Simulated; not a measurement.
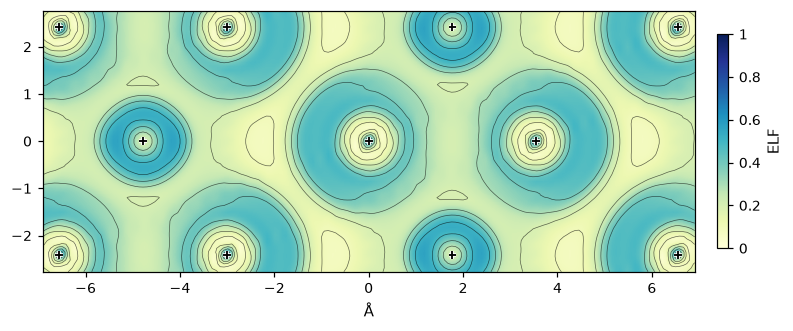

The electron localisation function on a plane through atoms (crosses mark nuclei in the plane).

All numbers below come from an electronic-structure code, DFT PBE, scalar-relativistic, plane waves, PAW.

Candidates:
A. GaIr, a = 3.06 Å, b = 3.06 Å, c = 3.06 Å, α = 90.00°, β = 90.00°, γ = 90.00°. Space group Pm-3m; computed without spin polarisation.
B. LuHg, a = 3.65 Å, b = 3.65 Å, c = 3.65 Å, α = 90.00°, β = 90.00°, γ = 90.00°. Space group Pm-3m; computed without spin polarisation.
C. Bi₂Pd, a = 3.42 Å, b = 3.42 Å, c = 13.12 Å, α = 90.00°, β = 90.00°, γ = 90.00°. Space group I4/mmm.

**Which candidate gave the map?**

Candidate C: Bi₂Pd on the (110) plane of the conventional cell, which holds Bi and Pd. Bi–Pd (3.00 Å): the ELF is about 0.30 at the midpoint (no localised pair shows between them).

Cost: 3 timed runs behind this (PBE cell relaxation; inputs of 2 to 3 atoms) needed 28 s to 8.7 min of wall time each, on one thread of AMD EPYC 7571 or Arm Neoverse N1. The hosts were shared, and the program was a development build.
